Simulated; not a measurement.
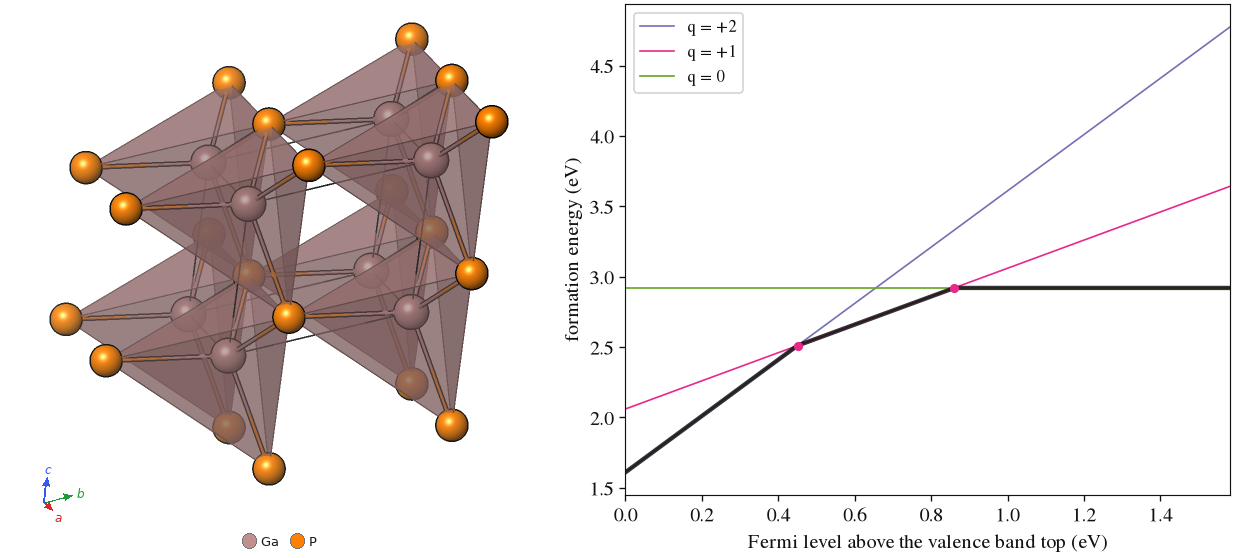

Method: charge states of a point defect in a periodic supercell, each relaxed, energies over the elements' standard states with the Fermi level at the host's valence band top, point-charge and potential alignment terms added, no band filling term, levels over that top; plane waves with PAW datasets; energies extrapolated to zero smearing. Level: PBE, allowed.

- host atoms in supercell: 32
- wave cutoff: 420 eV
- k mesh: 2×2×2
- occupations: Gaussian
- smearing width: 0.01 eV
- k shift: (0.5, 0.5, 0.5) (mesh steps)
- start displacement: 0 Å
- defect kind: substitution
- removed element: Ga
- added element: Sb
- defect place: (0, 0, 0) (fraction of the host cell vector)
- host gap: 1.583 eV
- static dielectric xx yy zz: (12.85, 12.85, 12.85)

Starting cell:
```yaml
crystal:
  lattice:
    - [0.00000, 2.75260, 2.75260]
    - [2.75260, 0.00000, 2.75260]
    - [2.75260, 2.75260, 0.00000]
  atoms:
    - { symbol: Ga, position: [0.00000, 0.00000, 0.00000] }
    - { symbol: P, position: [0.25000, 0.25000, 0.25000] }
```

Formation energy of each charge state against the Fermi level for substitution (removed Ga, added Sb) in GaP. The thick line follows the lowest charge state; the axis spans the host's computed gap. The cell is drawn beside the plot.

The stable charge changes at 0.45 eV (+2/+1) and 0.86 eV (+1/0) above the valence band top. Of the charges run, the lowest is +2 at the valence band top, +1 at mid-gap and 0 at the conduction band bottom, 1.58 eV higher. With the Fermi level at mid-gap the formation energy is 2.9 eV against the elements' standard states.

Limits of the calculation: a crossing between the sampled k points may be missed; charged cell in a neutralising background; coarse k mesh; fractional moment from partly filled bands; narrow smearing for a metal; potential alignment in doubt; small supercell; symmetry that the supercell leaves at the site kept.

Wall-clock times with 32 atoms in the input: PBE single point, 14 s on 4 threads of Arm Neoverse V1; PBE relaxation (3 runs), 70 s to 2.7 min each on 4 threads of Intel Xeon Platinum 8259CL (Skylake/Cascade Lake). Launch command of the longest: `dft run input.yaml --threads 4 --pin off --max-ram 10240MiB --backend cpu --events-out ev --progress --plain --runs-dir out`. Each time covers all that its run computed. The machines were shared, and the program was a development build.
